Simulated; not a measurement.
# Calculations on SrClF

Part 1: Relaxation

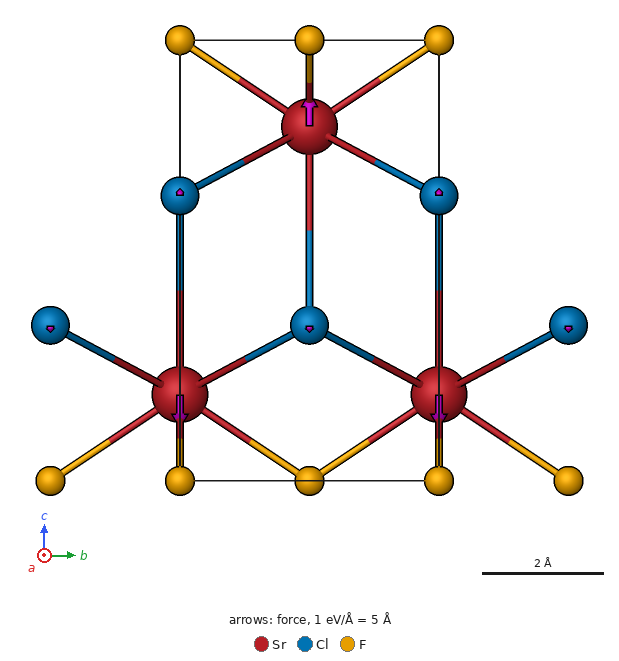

Starting geometry of solid SrClF (set up in P4/nmm) with the computed forces as purple arrows. The picture is a ball-and-stick view of the cell of the calculation, seen along the a axis.

Case: volume × 1.10, shape and atoms relaxed.

Level of theory: DFT PBE, scalar-relativistic, plane waves, PAW. Settings: plane-wave cutoff 420 eV; k-point mesh 6 × 6 × 4; occupations gaussian; smearing width 0.02 eV; no spin polarisation; cell relaxed at fixed volume; force threshold 0.01 eV/Å; at most 30 steps.

### What follows when this structure is relaxed?

It isn't relaxed: the largest force vector, on Sr atoms, is 0.12 eV/Å. The final displacements follow the starting forces only in part (cosine between the two patterns 0.75). The largest moves relative to the cell, 0.064 Å, are those of Cl atoms. Largest moves by element: Cl 0.064 Å, Sr 0.046 Å. F stays in place. The drawn cell changes at constant volume: a = b 4.294 → 4.233 Å (−1.4 %), c 7.305 → 7.516 Å (+2.9 %). Near-neighbour distances that change, for instance: Cl–Sr 3.294 → 3.498 Å, Cl–Sr 3.246 → 3.211 Å, F–Sr 2.581 → 2.553 Å. The space group stays P4/nmm (No. 129). Over 5 accepted moves (6 points after the start) the energy falls by 1.7 meV per atom. Largest force component: 0.12 eV/Å at the start, 0.00088 eV/Å at the end. Pressure: −3.67 GPa at the start and −3.02 GPa at the end. At 1 point the geometry stayed and the basis and grid were re-selected for the new cell (energy shift of 0.3 meV per atom at most each time). Cost: 57 s on 1 thread of Intel(R) Xeon(R) Platinum 8259CL CPU @ 2.50GHz (Skylake/Cascade Lake) (shared host), peak memory 0.47 GiB.

Part 2: Relaxation

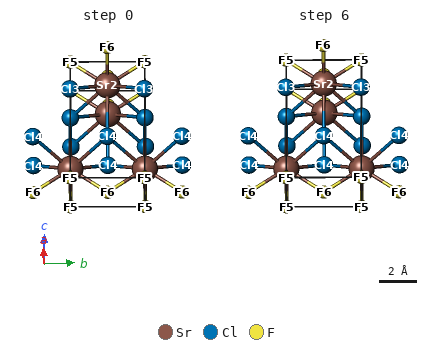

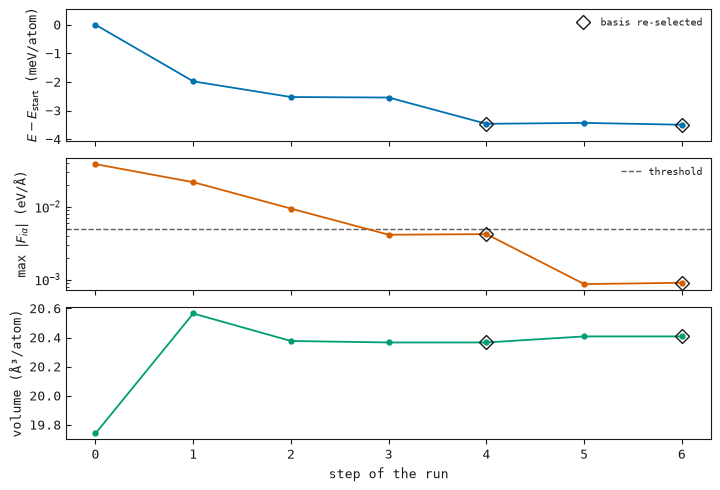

First and last geometry of a relaxation of crystalline SrClF (set up in P4/nmm), with the history of the run. Style: ball-and-stick. Shown: the cell of the calculation, from a free direction.

Computed with DFT PBE, scalar-relativistic, plane waves, PAW.

Input
```yaml
crystal:
  lattice:
    - [4.1259, 0.0, 0.0]
    - [0.0, 4.1259, 0.0]
    - [0.0, 0.0, 6.9579]
  atoms:
    - { symbol: Sr, position: [0.5, 0.0, 0.2015] }
    - { symbol: Sr, position: [0.0, 0.5, 0.7985] }
    - { symbol: Cl, position: [0.5, 0.0, 0.6429] }
    - { symbol: Cl, position: [0.0, 0.5, 0.3571] }
    - { symbol: F, position: [0.0, 0.0, 0.0] }
    - { symbol: F, position: [0.5, 0.5, 0.0] }
basis:
  ecutwfc: 420
kpoints:
  mp_grid: { grid: [6, 6, 4] }
hamiltonian:
  xc: pbe
scf:
  occupations: { method: gaussian, width: 0.02 }
output:
  forces: true
  stress: true
  eigenvalues: true
relax:
  adjacent_minimum: "off"
  f_tol: 0.005
  max_steps: 80
  cell: { stress_tol: 0.05 }
```

Launched with:
```bash
dft run input.yaml --threads 1 --pin off --max-ram 2560MiB --backend cpu --events-out ev --progress --plain --runs-dir out
```

Question: Read the history and describe the run.

Answer: It converged. The largest moves relative to the cell, 0.009 Å, are those of Sr1 and Sr2. Sr1 goes along −c. By element the largest moves are Sr 0.009 Å, Cl 0.006 Å. F stays in place. The drawn cell changes as follows: a = b 4.126 → 4.166 Å (+1.0 %), c 6.958 → 7.054 Å (+1.4 %); the volume changes by +3.4 %. Near-neighbour distances that change, for instance: Sr1–Cl3 3.071 → 3.129 Å, Sr1–Cl4 3.112 → 3.145 Å, Sr1–F5 2.494 → 2.517 Å. The space group stays P4/nmm (No. 129). Over 4 accepted moves (6 points after the start) the energy falls by 3.5 meV per atom. Largest force component: 0.039 eV/Å at the start, 0.0009 eV/Å at the end. The pressure goes from 1.75 to 0.01 GPa. The SCF was repeated twice at an unchanged geometry on a basis and grid sized afresh for the cell, which shifted the energy by 0.9 meV per atom at most. The run took 51 s on 1 thread of Intel(R) Xeon(R) Platinum 8259CL CPU @ 2.50GHz (Skylake/Cascade Lake), on a shared host, peak memory 0.45 GiB.

Part 3: A change

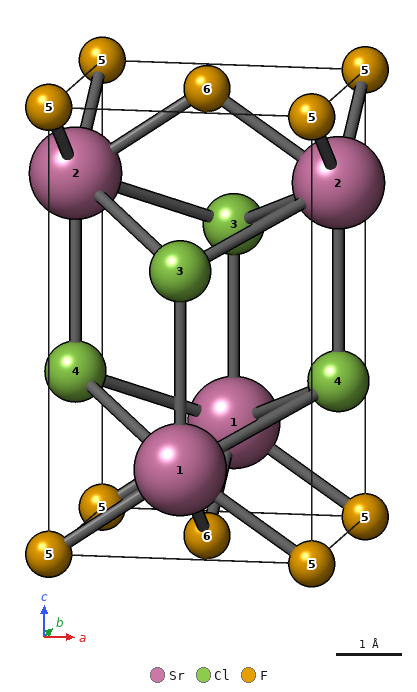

The starting point is crystalline SrClF (set up in P4/nmm). A ball-and-stick model of the cell of the calculation, seen slightly off an axis.

Level of theory: DFT PBE, scalar-relativistic, plane waves, PAW. (plane-wave cutoff 420 eV; k-point mesh 6 × 6 × 4; occupations gaussian; smearing width 0.02 eV; no spin polarisation)

The variant: The volume is changed by +3.0 %. The cell's shape and the atoms are relaxed at that volume.

What is the effect?

The volume changes by +3.0 %, with a = b 4.166 → 4.206 Å (+1.0 %), c 7.054 → 7.129 Å (+1.1 %). The largest moves relative to the cell, 0.014 Å, are those of Sr1 and Sr2. Sr1 goes along −c. By element the largest moves are Sr 0.014 Å, Cl 0.010 Å. F stays in place. Among the bonded contacts that change: Cl–Sr 3.129 → 3.186 Å, Cl–Sr 3.145 → 3.177 Å, F–Sr 2.517 → 2.534 Å. The space group stays P4/nmm (No. 129). Energy change: +2.5 meV per atom. Pressure: 0.0 GPa before, −1.3 GPa after.
